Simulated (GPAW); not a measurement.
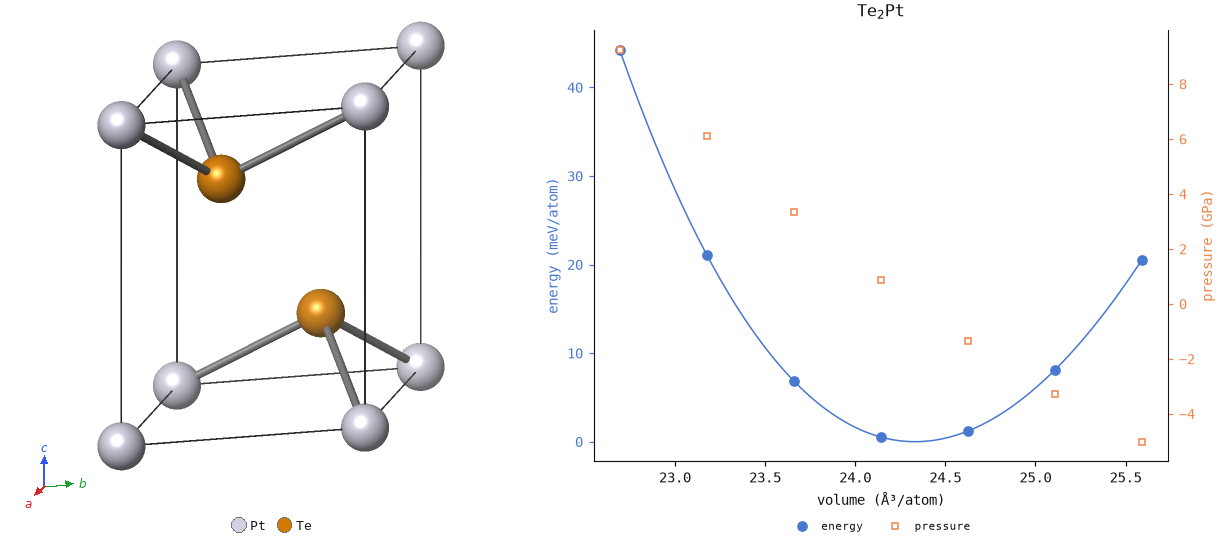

Energy and pressure against volume for Te₂Pt, space group P-3m1 (No. 164). The conventional cell is drawn beside the plot.

A third-order Birch–Murnaghan fit gives V0 = 24.33 Å³/atom, B0 = 112 GPa and B′ = 5.0. The energy is 44.23 meV/atom at volume 22.69 Å³/atom and 20.56 meV/atom at 25.59 Å³/atom; the lowest computed point is at volume 24.14 Å³/atom (0.53 meV/atom), in a single well. The pressure falls from 9.24 GPa at volume 22.69 Å³/atom to −5.01 GPa at 25.59 Å³/atom, and changes sign near 24.33 Å³/atom.

Method: PAW DFT in plane waves, on a grid or in atomic orbitals, no spin polarisation; energies at scaled volumes of the given cell, shape and fractions fixed, counted from the fit's minimum, third-order Birch-Murnaghan fit (GPAW 26.7.0). Level: LDA.

```csv
setting,value
k mesh,6×6×4
occupations,Fermi–Dirac
smearing width,0.05 eV
potentials,GPAW PAW data sets (gpaw data 1.2.1)
wave cutoff,600 eV
program settings,basis pw
```

Cell as given: a = 4.010 Å, b = 4.010 Å, c = 5.201 Å, α = 90.00°, β = 90.00°, γ = 120.00°; 3 atoms.

Limits of the calculation: spin-orbit coupling left out, heavy elements; the atomic fractions, and in a volume scan the shape, are frozen while scaling, which makes layered, chain and framework solids too stiff.

Cost: the LDA equation of state behind this (3 atoms in its input) took 2.9 min (wall time) on one thread of Arm Neoverse V2. The host was shared with other jobs, which can slow a run.
